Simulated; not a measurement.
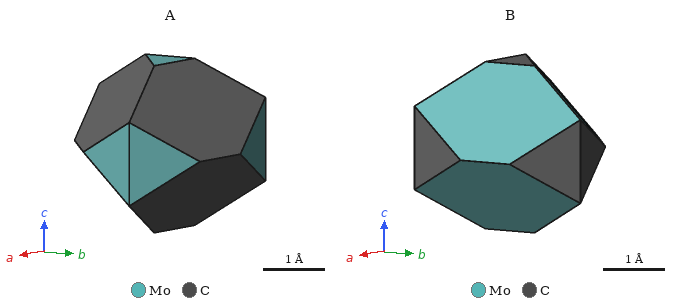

Computed Voronoi cells of the 2 sites of this structure, drawn to one scale and in one orientation; each face has the colour of the neighbour behind it.

MoC, space group P-6m2 (No. 187), a = 2.912 Å, b = 2.912 Å, c = 2.820 Å, α = 90.00°, β = 90.00°, γ = 120.00°

```
site  Wyckoff       x       y       z
  Mo       1a  0.0000  0.0000  0.0000
   C       1d  0.3333  0.6667  0.5000
```

Geometry: the structure of a calculation's input, shown in its standard cell.

Q: Which cell belongs to which site?

A: A is Mo (14 faces above 1 % of the solid angle, 10.4 Å³, mostly facing C); B is C (14 faces above 1 % of the solid angle, 10.4 Å³, mostly facing Mo).

Timing: the r2SCAN single point behind this (2 atoms in its input) took 15 s (wall time) on one thread (processor not recorded). The program was a development build.
